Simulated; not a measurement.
# Calculations on BP

**1. Vibrations**

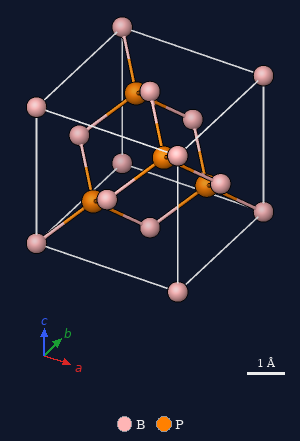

Lattice vibrations of solid BP relaxed at −1 GPa, at the zone centre. The picture is a ball-and-stick view of the conventional cell (4 times the calculation's cell), seen from a free direction. Lengths and directions refer to the drawn axes.

The calculation used an electronic-structure code, DFT PBEsol, scalar-relativistic, plane waves, PAW.

The input:
```yaml
crystal:
  lattice:
    - [0.0, 2.264537756, 2.264537756]
    - [2.264537756, 0.0, 2.264537756]
    - [2.264537756, 2.264537756, 0.0]
  atoms:
    - { symbol: B, position: [0.0, 0.0, 0.0] }
    - { symbol: P, position: [0.75, 0.75, 0.75] }
basis:
  ecutwfc: 420
kpoints:
  mp_grid: { grid: [10, 10, 10] }
hamiltonian:
  xc: pbesol
scf:
  occupations: { method: fixed }
output:
  eigenvalues: true
phonons:
  method: dfpt
  dielectric: true
  rigid_motions: translations
  eigenvectors: true
```

Command:
```bash
dft run input.yaml --threads 1 --pin off --max-ram 3072MiB --backend cpu --events-out ev --progress --plain --runs-dir out
```

Frequencies are those without the non-analytic (LO–TO) term.

Which optical modes does it have, at what frequencies, and is it stable there?

The calculation's cell holds 2 atoms, so there are 3 optical modes, in 1 level. The optical modes span T₂. No level is unstable.

```csv
level,symmetry,frequency (cm⁻¹),activity
1,T₂,806,infrared- and Raman-active
```

The modes drawn as arrows (one member of each degenerate set):

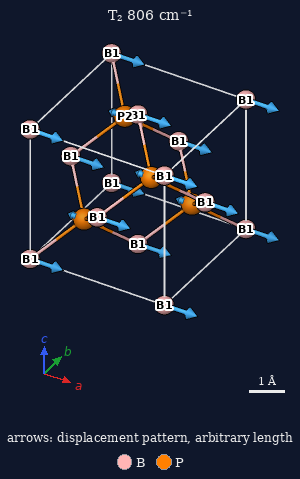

**2. Softest mode**

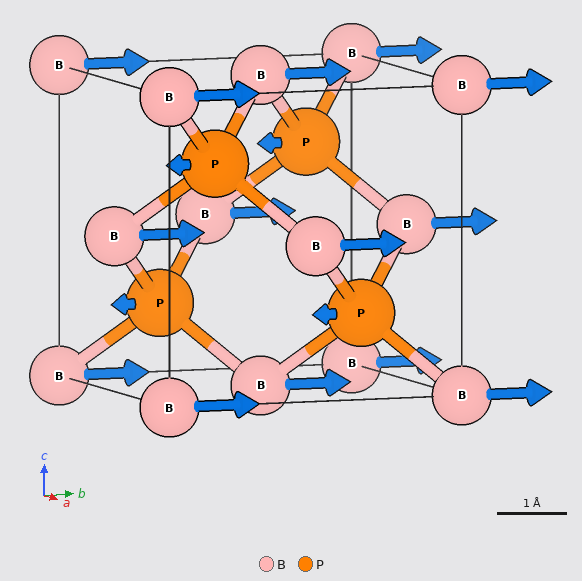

The lowest optical mode of crystalline BP relaxed at 1 GPa, space group F-43m (No. 216), at the zone centre. Displacements are drawn as blue arrows; their common scale and sign are arbitrary. The picture is a ball-and-stick view of the conventional cell (4 times the calculation's cell), seen slightly off an axis. Lengths and directions refer to the drawn axes.

Method: DFT PBE, scalar-relativistic, plane waves, PAW. Settings: plane-wave cutoff 420 eV; k-point mesh 10 × 10 × 10; occupations fixed; target pressure 1 GPa; no spin polarisation.

Frequencies are those without the non-analytic (LO–TO) term.

Question: Is the structure stable against all modes at this point?

Answer: Yes: this softest mode has a real frequency, and so have all others here. That speaks for this wave vector alone: the rest of the zone isn't judged here. This is the T₂ mode (triply degenerate; one member of the set is drawn) at 804 cm⁻¹, the only optical level, infrared- and Raman-active by symmetry. The B sublattice moves against the P sublattice, along b; the kinetic energy is shared as B 74 %, P 26 %. Its infrared intensity is 2.3 (D/Å)²/amu for the set. The value is the transverse one; the longitudinal partner lies at 809 cm⁻¹.

**3. Softest mode**

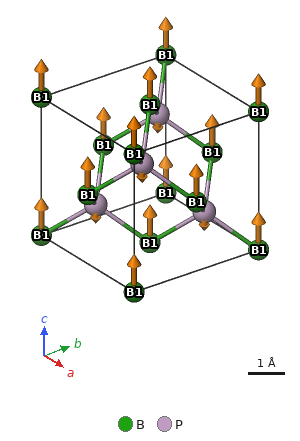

The lowest optical mode of solid BP relaxed at 30 GPa, space group F-43m (No. 216), at the zone centre. Displacements are drawn as orange arrows; their common scale and sign are arbitrary. The picture is a ball-and-stick view of the conventional cell (4 times the calculation's cell), seen from a free direction. Lengths and directions refer to the drawn axes.

All numbers below come from DFT PBE, scalar-relativistic, plane waves, PAW. Settings: plane-wave cutoff 420 eV; k-point mesh 12 × 12 × 12; occupations fixed; target pressure 30 GPa; no spin polarisation.

Frequencies are those without the non-analytic (LO–TO) term.

### Is the structure stable against all modes at this point?

Yes: this softest mode has a real frequency, and so have all others here. That speaks for this wave vector alone: the rest of the zone isn't judged here. This is the T₂ mode (triply degenerate; one member of the set is drawn) at 920 cm⁻¹, the only optical level, infrared- and Raman-active by symmetry. The B sublattice moves against the P sublattice, along c; the kinetic energy is shared as B 74 %, P 26 %. Its infrared intensity is 8 (D/Å)²/amu for the set. The value is the transverse one; the longitudinal partner lies at 936 cm⁻¹.

Wall time of the runs: PBEsol phonon run, 11 s; PBE phonon run (2 runs), 11 to 16 s each. They ran on one thread of AMD EPYC 9R45 (Zen 5). Each time covers all that its run computed. The hosts were shared, so the times are rough. The program was a development build.
